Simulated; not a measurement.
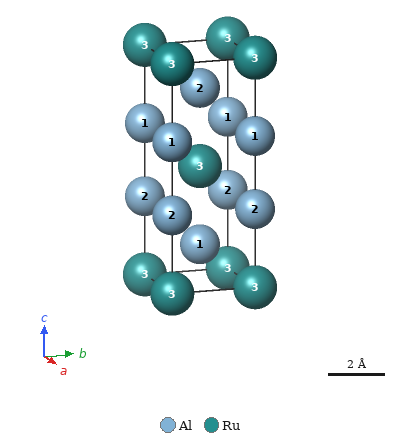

**Figure 1.** The structure as given in the input (spheres-only view of the cell 2 times as large as that of the calculation, set on its symmetry axes, seen slightly off an axis; atoms are numbered from 1 in the order of the input). An atom can appear more than once, as a periodic image.

# Run report: Al2Ru, geometry relaxation

Al2Ru (I4/mmm, 3 atoms in the cell), computed with DFT r2SCAN, scalar-relativistic, plane waves, PAW, no spin polarisation.

The structure derives from a Materials Project entry. It belongs to a series of runs on one base structure; here: structure listed in a database for this formula (I4/mmm, No. 139). Figures and captions count atoms from 1; the log counts them from 0 in places.

## Output
```
basis.fft_grid_basis auto: the FFT boxes are laid along the combinations [[1, 0, 1], [0, 1, 1], [0, 0, 1]] of the cell's own vectors, 3.121, 3.121 and 4.764 Å long. The dense box has 24×24×36 points. Along the cell's own vectors, as sized, it would have 36×36×36, 2.25 times as many. Of the 16 symmetry operations that the crystal satisfies within crystal.symmetry.tolerance (time reversal apart; of a slab, those that keep its plane) the dense box along the cell's own vectors carries 16, and the one as laid loses 12 of those. basis.fft_grid_basis: typed keeps the cell's own vectors: state it where this run's energies or levels are differenced outside the engine with another run's, or held beside a run that keeps those vectors.
Engine: dft, aarch64-unknown-linux-gnu
Pseudopotentials: kind: paw
Pseudopotential: Al, paw, valence charge 3, recommended cutoff 500 eV (meta_gga), Al.paw
Pseudopotential: Ru, paw, valence charge 16, recommended cutoff 500 eV (meta_gga), Ru.paw
Functional definition: r2SCAN
  parameter k0 = 0.174
  parameter k1 = 0.065
  parameter a1 = 4.9479
  exchange = r2scan_x(k0 = k0, k1 = k1, a1 = a1)
  correlation = r2scan_c
Crystal: 3 atoms, lattice volume = 41.119 Å³
Basis set: ecut = 500 eV, 1047 PW (Γ), FFT grids on a1+a3, a2+a3, a3, exchange–correlation on 96×96×144 points (64 copies of the dense FFT grid, shifted against one another)
Bands: 15, of which v1, the nominal top of the filled ones, is band 11 counted from 1 (10 counted from 0)
Symmetry: 16 space group operations
Space group: I4/mmm (ITA 139), of the structure as read, at distance tolerance 3.5e-5 Å
k-points: 641 of 8000
Non-local potential: Al, projectors of the file, l = 0: 2, l = 1: 2, l = 2: 1
Non-local potential: Ru, projectors of the file, l = 0: 3, l = 1: 2, l = 2: 2, l = 3: 1
PAW form: soft (Blöchl's): semilocal exchange-correlation on the pseudo side does not see the compensation charge
PAW frozen core: Al, regenerated for the run's functional (the file was generated under x = pbe(κ = 0.804, μ = 0.2195149727645171), c = pbe(β = 0.06672455060314922))
PAW frozen core: Ru, regenerated for the run's functional (the file was generated under x = pbe(κ = 0.804, μ = 0.2195149727645171), c = pbe(β = 0.06672455060314922))
PAW one-centre angular grid: Al, 302 points (default); XC on 160 Gauss nodes
PAW one-centre angular grid: Ru, 590 points (default); XC on 160 Gauss nodes
Initial density: superposition of atomic densities (neutral atoms: chi_scale 0, normalization atom), corrected by the library's trained network
Initial wavefunctions: pseudopotential atomic-orbital guess
Functional: x = r2scan, c = r2scan; τ floored in thin density (d = 2e-4 eV/Å³)
SCF iter   1: F=—  HF=-6973.751824 eV  |F-HF|=—  |Δ(HF+E_count)|=         —  Δρ=8.65e-3  dr2=1.70e-2  dr2_τ=3.64e-2  ethr=1.77e-3  ⟨swp⟩=5.2  Hψ=52737  notcnv=0
preconditioner: auto → Kerker (q_TF=auto, 2.458 Å⁻¹)  [metal: Δε(μ)=0.062 eV  Ē_g=7.796 eV  σ=0.100 eV  W_gap=0.33  n_scr=10 (ndim 8)  ℏωp=21.7 eV  f_vac=0.000  D(μ)=0.08/eV (n_scr^D=0)]
SCF iter   2: F=—  HF=-6973.775522 eV  |F-HF|=—  |Δ(HF+E_count)|=   2.37e-2  Δρ=4.93e-3  dr2=6.75e-3  dr2_τ=1.56e-4  ethr=7.74e-5  ⟨swp⟩=2.0  Hψ=22122  notcnv=0
SCF iter   3: F=—  HF=-6973.774162 eV  |F-HF|=—  |Δ(HF+E_count)|=   1.36e-3  Δρ=1.80e-3  dr2=1.49e-3  dr2_τ=2.53e-4  ethr=3.07e-5  ⟨swp⟩=2.3  Hψ=16156  notcnv=0
SCF iter   4: F=—  HF=-6973.773880 eV  |F-HF|=—  |Δ(HF+E_count)|=   2.82e-4  Δρ=4.89e-4  dr2=5.90e-5  dr2_τ=5.94e-6  ethr=6.77e-6  ⟨swp⟩=2.6  Hψ=15303  notcnv=0
SCF iter   5: F=—  HF=-6973.773869 eV  |F-HF|=—  |Δ(HF+E_count)|=   1.05e-5  Δρ=1.12e-4  dr2=6.39e-6  dr2_τ=2.78e-7  ethr=2.68e-7  ⟨swp⟩=2.2  Hψ=16117  notcnv=0
SCF iter   6: F=—  HF=-6973.773867 eV  |F-HF|=—  |Δ(HF+E_count)|=   1.95e-6  Δρ=2.53e-5  dr2=2.96e-7  dr2_τ=1.34e-8  ethr=2.90e-8  ⟨swp⟩=2.2  Hψ=13560  notcnv=0
SCF iter   7: F=-6973.773867 eV  HF=-6973.773867 eV  |F-HF|=6.31e-10  |Δ(HF+E_count)|=   2.97e-8  Δρ=3.74e-6  dr2=5.76e-9  dr2_τ=3.19e-10  ethr=4.55e-10  ⟨swp⟩=4.3  Hψ=33272  notcnv=0
SCF 1 converged in 7 iterations: F = -6973.773867 eV  dr2 = 5.76e-9
  greatest PAW one-centre occupation: 0.997 electrons in one spin orbital (limit 2), on the Ru atom at site 2 (counted from 0), in its partial waves of l = 1
relax step   1: F+E_penalty+E_count = -6973.77386720 eV  Δ(F+E_penalty+E_count) = +0.000e0 eV  max|allowed force component| = 1.868e-2 eV/Å  Δτ_max = 0.0000 Å  P = +0.121 GPa  Ω = 41.119 Å³  (7 SCF iters, dr2 threshold 1.00e-7 eV, accepted)
Crystal: 3 atoms, lattice volume = 41.161 Å³
Initial density: handed on by an earlier stage of this run
Initial wavefunctions: those handed on with the density
iter 1 solved again at ethr=8.06e-8 eV; its pass at ethr=3.10e-3 eV (dr2=1.77e-5 eV) is discarded
SCF iter   1: F=—  HF=-6973.773851 eV  |F-HF|=—  |Δ(HF+E_count)|=         —  Δρ=1.78e-4  dr2=1.71e-5  dr2_τ=2.64e-5  ethr=8.06e-8  ⟨swp⟩=2.0  Hψ=56339  notcnv=0
preconditioner: auto → Kerker (q_TF=auto, 2.458 Å⁻¹)  [metal: Δε(μ)=0.047 eV  Ē_g=7.790 eV  σ=0.100 eV  W_gap=0.25  n_scr=10 (ndim 8)  ℏωp=21.7 eV  f_vac=0.000  D(μ)=0.11/eV (n_scr^D=0)]
SCF iter   2: F=—  HF=-6973.773879 eV  |F-HF|=—  |Δ(HF+E_count)|=   2.77e-5  Δρ=7.07e-5  dr2=1.19e-6  dr2_τ=5.15e-7  ethr=7.78e-8  ⟨swp⟩=2.0  Hψ=15962  notcnv=0
SCF iter   3: F=—  HF=-6973.773879 eV  |F-HF|=—  |Δ(HF+E_count)|=   3.97e-8  Δρ=3.50e-5  dr2=4.14e-7  dr2_τ=2.40e-8  ethr=5.40e-9  ⟨swp⟩=1.0  Hψ=9615  notcnv=0
SCF iter   4: F=-6973.773879 eV  HF=-6973.773879 eV  |F-HF|=1.14e-8  |Δ(HF+E_count)|=   8.58e-9  Δρ=5.73e-6  dr2=2.01e-8  dr2_τ=4.57e-10  ethr=2.99e-10  ⟨swp⟩=3.0  Hψ=40307  notcnv=0
SCF 2 converged in 4 iterations: F = -6973.773879 eV  dr2 = 2.01e-8
relax step   2: F+E_penalty+E_count = -6973.77387871 eV  Δ(F+E_penalty+E_count) = -1.151e-5 eV  max|allowed force component| = 7.413e-3 eV/Å  Δτ_max = 0.0012 Å  P = -0.036 GPa  Ω = 41.161 Å³  energy of the carried Pulay correction = -1.187e-5 eV  (4 SCF iters, dr2 threshold 6.59e-8 eV, accepted)
Crystal: 3 atoms, lattice volume = 41.151 Å³
iter 1 solved again at ethr=1.66e-9 eV; its pass at ethr=3.10e-3 eV (dr2=3.65e-7 eV) is discarded
SCF iter   1: F=—  HF=-6973.773886 eV  |F-HF|=—  |Δ(HF+E_count)|=         —  Δρ=5.25e-5  dr2=5.97e-7  dr2_τ=4.58e-6  ethr=1.66e-9  ⟨swp⟩=3.1  Hψ=60361  notcnv=0
preconditioner: auto → Kerker (q_TF=auto, 2.458 Å⁻¹)  [metal: Δε(μ)=0.047 eV  Ē_g=7.791 eV  σ=0.100 eV  W_gap=0.25  n_scr=10 (ndim 8)  ℏωp=21.7 eV  f_vac=0.000  D(μ)=0.11/eV (n_scr^D=0)]
SCF iter   2: F=—  HF=-6973.773889 eV  |F-HF|=—  |Δ(HF+E_count)|=   3.64e-6  Δρ=2.53e-5  dr2=1.54e-7  dr2_τ=6.33e-9  ethr=1.66e-9  ⟨swp⟩=2.0  Hψ=16677  notcnv=0
SCF iter   3: F=—  HF=-6973.773889 eV  |F-HF|=—  |Δ(HF+E_count)|=   2.74e-8  Δρ=6.75e-6  dr2=2.29e-8  dr2_τ=1.77e-9  ethr=6.98e-10  ⟨swp⟩=2.0  Hψ=15547  notcnv=0
SCF iter   4: F=-6973.773889 eV  HF=-6973.773889 eV  |F-HF|=3.29e-9  |Δ(HF+E_count)|=   3.80e-9  Δρ=2.57e-6  dr2=4.68e-9  dr2_τ=4.38e-10  ethr=7.55e-11  ⟨swp⟩=4.0  Hψ=30544  notcnv=0
SCF 3 converged in 4 iterations: F = -6973.773889 eV  dr2 = 4.68e-9
relax step   3: F+E_penalty+E_count = -6973.77388940 eV  Δ(F+E_penalty+E_count) = -1.069e-5 eV  max|allowed force component| = 7.745e-4 eV/Å  Δτ_max = 0.0002 Å  P = -0.003 GPa  Ω = 41.151 Å³  energy of the carried Pulay correction = -9.232e-6 eV  (4 SCF iters, dr2 threshold 1.66e-8 eV, accepted)
Initial wavefunctions: pseudopotential atomic-orbital guess (no wavefunctions were taken with the density)
iter 1 solved again at ethr=6.95e-8 eV; its pass at ethr=3.10e-3 eV (dr2=1.53e-5 eV) is discarded
SCF iter   1: F=—  HF=-6973.773893 eV  |F-HF|=—  |Δ(HF+E_count)|=         —  Δρ=7.08e-5  dr2=4.32e-8  dr2_τ=2.00e-9  ethr=6.95e-8  ⟨swp⟩=3.1  Hψ=77995  notcnv=0
SCF iter   2: F=—  HF=-6973.773897 eV  |F-HF|=—  |Δ(HF+E_count)|=   3.86e-6  Δρ=3.58e-5  dr2=1.07e-8  dr2_τ=1.18e-7  ethr=1.97e-10  ⟨swp⟩=2.0  Hψ=15680  notcnv=0
SCF iter   3: F=—  HF=-6973.773898 eV  |F-HF|=—  |Δ(HF+E_count)|=   1.33e-6  Δρ=1.08e-6  dr2=2.78e-10  dr2_τ=1.27e-10  ethr=4.87e-11  ⟨swp⟩=2.0  Hψ=14104  notcnv=0
SCF iter   4: F=—  HF=-6973.773898 eV  |F-HF|=—  |Δ(HF+E_count)|=  6.89e-10  Δρ=3.57e-7  dr2=3.70e-11  dr2_τ=3.84e-12  ethr=1.00e-12  ⟨swp⟩=6.5  Hψ=48131  notcnv=0
SCF iter   5: F=-6973.773898 eV  HF=-6973.773898 eV  |F-HF|=0.00e0  |Δ(HF+E_count)|=  1.27e-11  Δρ=9.12e-8  dr2=3.65e-12  dr2_τ=3.38e-13  ethr=1.00e-12  ⟨swp⟩=5.1  Hψ=37881  notcnv=0
SCF 4 converged in 5 iterations: F = -6973.773898 eV  dr2 = 3.65e-12
relax step   4: F+E_penalty+E_count = -6973.77389817 eV  Δ(F+E_penalty+E_count) = -8.766e-6 eV  max|allowed force component| = 7.418e-4 eV/Å  Δτ_max = 0.0000 Å  P = -0.003 GPa  Ω = 41.151 Å³  stress off target by 5.24e-3 GPa  SCF on the basis re-selected at this cell (its energy is not comparable with the rows above)  (5 SCF iters)
```

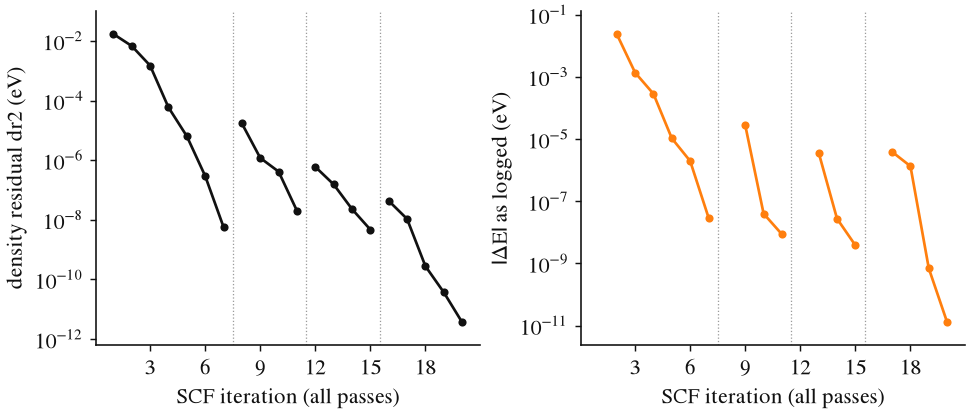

**Figure 2.** Convergence of the self-consistent field: density residual dr2 and size of the energy change against the SCF iteration. The dotted lines part the SCF passes of the relaxation: geometry steps, rejected trials and re-solves on a re-selected basis. The passes take 7, 4, 4 and 5 iterations.

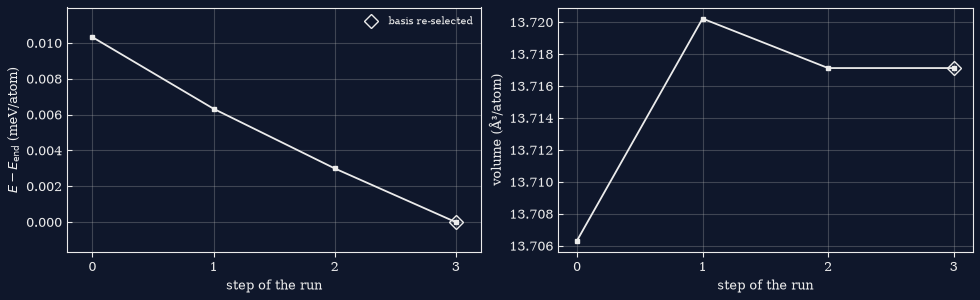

**Figure 3.** Progress of the relaxation, step by step (the first geometry is step 0 here and step 1 in the log). The atoms keep their places relative to the cell (all moves are under 0.005 Å). After 2 geometry steps the energy has fallen by next to nothing (0.0 meV per atom). The largest force component goes from 0.019 to 0.00074 eV/Å. Pressure: 0.12 GPa at the start and 0.00 GPa at the end. A last SCF at the same geometry on a re-selected plane-wave basis shifts the energy by next to nothing (0.0 meV per atom).

```
basis re-selected at this cell: Δ(F+E_penalty+E_count) = -8.766e-6 eV, ΔP = +0.000 GPa vs the last step (what re-selecting the basis moved, of the pressure what is left beyond the Pulay correction that the steps carried, after the strain that the cell walked since its last selection, with what the two solves' SCF thresholds leave and, on support functions, any second-order correction that the steps lacked; it is no measure of the basis error at this ecutwfc). This SCF's stress stands 5.24e-3 GPa from its target on what of the cell is left free (relax.cell.stress_tol is 5.00e-2 GPa) and its largest allowed force component is 7.42e-4 eV/Å (relax.f_tol is 1.00e-2 eV/Å): within both
SCF converged after 5 iterations
Free energy (F): -6973.773898 eV
Harris-Foulkes:  -6973.773898 eV  (|F-HF|=0.00e0)
Internal energy: -6973.773350 eV  (E = F + TS)
E sigma→0 (E₀):  -6973.773624 eV
Entropy (-TS):   -0.000548 eV (-0.183 meV/atom)
Fermi energy:    14.107356 eV
--- Per-component energies (eV) ---
  E_band       = -161.593908
  E_kinetic    = 566.697803
  E_local      = -2143.512244  (includes V_loc(G=0)·N_el)
  E_nonlocal   = 362.372355
  E_hartree    = 800.539306
  E_xc         = -260.642270
  E_vxc        = -333.815997  (∫ρ·V_xc dr)
  E_paw        = -4425.977092  (= ΣΔE_a)
  E_vpaw       = -236.195305  (= ΣTr[D̂ρ^β])
  E_aug_tail   = 0.000085  (compensation charges beyond the density's cutoff)
  E_vtau       = 21.780858  (kinetic-family band-sum trace: ∫τ·v_τ [+ j·A + Jᵃ·Aᵃ] dr)
  E_ewald      = -1872.820121
  E_core_change = -0.431172  (= ΣΔE_core)
  E_smearing   = -0.000548  (= −TS)
  E_closure    = -0.000000  (closes the sum)
  Σ components = -6973.773898   (vs F -6973.773898, Δ=0.00e0)
--- Forces (eV/Å), atoms counted from 1 ---
  atom   1  Al     0.00000000    -0.00000000    -0.00074175
  atom   2  Al    -0.00000000    -0.00000000     0.00074175
  atom   3  Ru    -0.00000000     0.00000000     0.00000000
  max |Σ_I F_I| component: 3.12e-17 eV/Å
--- Stress (GPa, compression-positive) ---
       -0.005241       0.000000       0.000000
        0.000000      -0.005241       0.000000
        0.000000       0.000000       0.001828
  P = ⅓ Tr σ = -0.0029 GPa (-0.029 kbar)
--- Band table (eV; the first three rows and the last of 641) ---
  k-point 0: bands = ["-60.7461", "-29.9837", "-29.9837", "-29.9084", "2.5190", "8.3237", "10.1444", "11.8948", "11.8948", "12.0018", "12.9270", "16.6113", "18.8266", "20.5295", "20.5295"]
  k-point 1: bands = ["-60.7457", "-29.9871", "-29.9868", "-29.9077", "2.6060", "8.4000", "10.1809", "11.4222", "11.7764", "12.5370", "12.8167", "16.5921", "18.4963", "20.1158", "20.3802"]
  k-point 2: bands = ["-60.7443", "-29.9969", "-29.9959", "-29.9055", "2.8648", "8.6209", "10.2911", "10.9827", "11.4509", "12.4982", "13.1479", "16.5482", "17.9663", "19.2245", "20.0622"]
  k-point 640: bands = ["-60.7461", "-29.9838", "-29.9838", "-29.9111", "4.4502", "5.1594", "9.9606", "11.3235", "12.3417", "12.3417", "12.9529", "17.4405", "17.4405", "20.5731", "20.9607"]
--- Relaxed structure (3 steps of the walk, 3 accepted, 1 SCFs on fresh bases) ---
  F+E_penalty+E_count = -6973.77389817 eV   max|allowed force component| = 7.418e-4 eV/Å   (the final SCF, on the basis selected at the relaxed cell)
  cell:  # Å, volume = 41.1514 Å³
    - [-1.5609290606015542, 1.5609290606015542, 4.222388107309323]
    - [1.5609290606015542, -1.5609290606015542, 4.222388107309323]
    - [1.5609290606015542, 1.5609290606015542, -4.222388107309323]
  atoms:
    - { symbol: Al, position: [0.6590943121051253, 0.6590943121051253, 6.246407361295688e-36] }
    - { symbol: Al, position: [0.34090568789487463, 0.34090568789487463, 2.4385212352437804e-37] }
    - { symbol: Ru, position: [-1.0700419419414672e-21, -1.070041941941452e-21, 1.2374510595096372e-35] }
```

## Trajectory as extended XYZ (Å, eV, eV/Å), 4 frames, from step=1 to step=4
```
3
Lattice="-1.5604 1.5604 4.2218 1.5604 -1.5604 4.2218 1.5604 1.5604 -4.2218" Properties=species:S:1:pos:R:3:forces:R:3 step=1 energy=-6973.77387 pressure_GPa=0.12
Al    0.0000    0.0000    5.5660    0.0000   0.0000  -0.0187
Al    0.0000    0.0000    2.8776    0.0000   0.0000   0.0187
Ru    0.0000    0.0000    0.0000    0.0000   0.0000   0.0000
3
Lattice="-1.5613 1.5613 4.2215 1.5613 -1.5613 4.2215 1.5613 1.5613 -4.2215" Properties=species:S:1:pos:R:3:forces:R:3 step=2 energy=-6973.77388 pressure_GPa=-0.04
Al    0.0000    0.0000    5.5645    0.0000   0.0000   0.0074
Al    0.0000    0.0000    2.8785    0.0000   0.0000  -0.0074
Ru    0.0000    0.0000    0.0000    0.0000   0.0000   0.0000
3
Lattice="-1.5609 1.5609 4.2224 1.5609 -1.5609 4.2224 1.5609 1.5609 -4.2224" Properties=species:S:1:pos:R:3:forces:R:3 step=3 energy=-6973.77389 pressure_GPa=-0.00
Al    0.0000    0.0000    5.5659    0.0000   0.0000  -0.0008
Al    0.0000    0.0000    2.8789    0.0000   0.0000   0.0008
Ru    0.0000    0.0000    0.0000    0.0000   0.0000   0.0000
3
Lattice="-1.5609 1.5609 4.2224 1.5609 -1.5609 4.2224 1.5609 1.5609 -4.2224" Properties=species:S:1:pos:R:3:forces:R:3 step=4 energy=-6973.77390 pressure_GPa=-0.00
Al    0.0000    0.0000    5.5659    0.0000   0.0000  -0.0007
Al    0.0000    0.0000    2.8789    0.0000   0.0000   0.0007
Ru    0.0000    0.0000    0.0000    0.0000   0.0000   0.0000
```

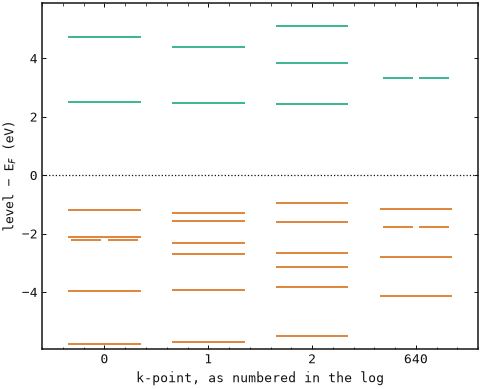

**Figure 4.** Kohn–Sham levels near the Fermi level (dotted) at the few k-points that the log prints; levels within 0.02 eV of each other stand side by side. The system is metallic on the full mesh.

The run was set up as follows.

## Input
```yaml
crystal:
  lattice:
    - [-1.56042162, 1.56042162, 4.22180559]
    - [1.56042162, -1.56042162, 4.22180559]
    - [1.56042162, 1.56042162, -4.22180559]
  atoms:
    - { symbol: Al, position: [0.65920219, 0.65920219, 0.0] }
    - { symbol: Al, position: [0.34079781, 0.34079781, 0.0] }
    - { symbol: Ru, position: [0.0, 0.0, 0.0] }
basis:
  ecutwfc: 500
kpoints:
  mp_grid: { grid: [20, 20, 20] }
hamiltonian:
  xc: r2scan
scf:
  occupations: { method: gaussian, width: 0.1 }
output:
  forces: true
  stress: true
  eigenvalues: true
relax:
  adjacent_minimum: "off"
  f_tol: 0.01
  max_steps: 80
  cell: { stress_tol: 0.05 }
```

Launch command:
```bash
dft run input.yaml --threads 1 --pin off --max-ram 3072MiB --backend cpu --events-out ev --progress --plain --runs-dir out
```

## Results in brief

```tsv
quantity	value
outcome	converged
space group (tolerance 0.01 Å)	I4/mmm (139)
electrons treated	22
free energy	−6973.7739 eV
Fermi energy	14.107 eV
gap on the k-point mesh	none (metallic)
pressure	0.00 GPa
final volume	41.15 Å³
largest force (length of the vector) at the end	0.001 eV/Å
final cell	a = 4.765 Å, b = 4.765 Å, c = 4.765 Å, α = 141.75°, β = 141.75°, γ = 55.20°
hardware	1 thread of Arm Neoverse V1, 24 GiB of memory available, shared host
wall time	3.3 min
peak memory	0.87 GiB
```
